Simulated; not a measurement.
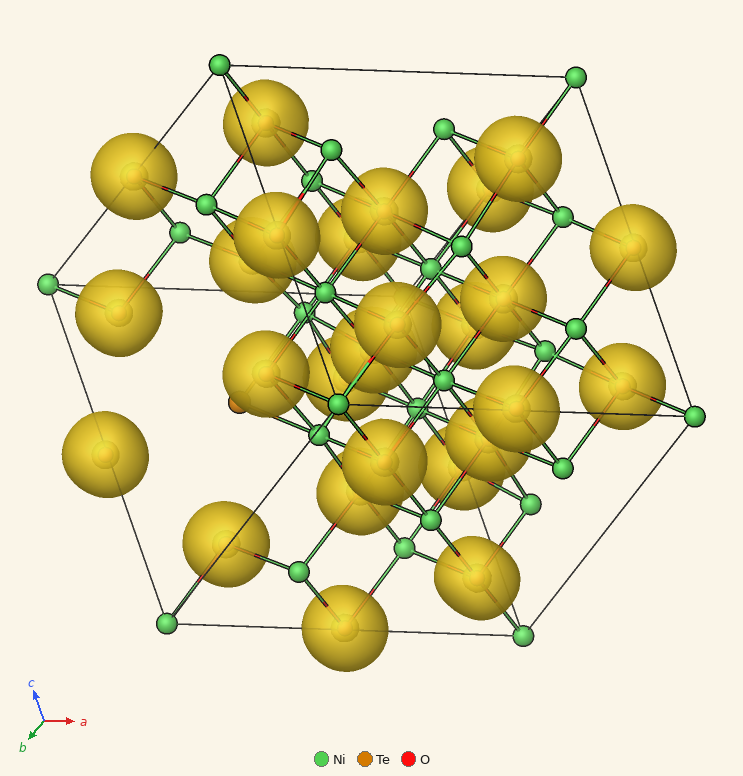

Ni₁₆TeO₁₅ (cell with a defect). Isosurface of the electron localisation function at 0.6 (yellow), seen at an oblique angle. Only the valence region is drawn (cores and ρ < 0.01 e/Å³ removed). Sticks mark near contacts.

The SCF solution may not be the lowest one; the program warned that another magnetic order may lie lower and a starting moment wasn't kept; spin-polarised.

Theory: DFT PBE, scalar-relativistic, plane waves, PAW.

Core electrons are frozen (PAW), and the valence fields are smoothed inside the atomic spheres.

Question: Describe the localisation domains.

Answer: The ELF exceeds this value in 15 regions wrapped around O (the valence shell of each), counted in one cell of 32 atoms. Any copies at cell faces, edges or corners count once.

Values along the shortest contacts:
Ni–O (1.90 Å): the ELF peaks at about 0.80 in the valence shell of O, 0.6 Å from its nucleus, and is about 0.20 at the midpoint; no shared electron pair shows on this line. Ni–Te (2.31 Å): the ELF reaches about 0.55 near the midpoint.

Time and hardware: the PBE relaxation behind this (32 atoms in its input) took 4.1 min on 4 threads of virtual AMD Turin (Zen 5), with a peak memory of 2.6 GiB. The host was shared, so the time is rough. The program was a development build.
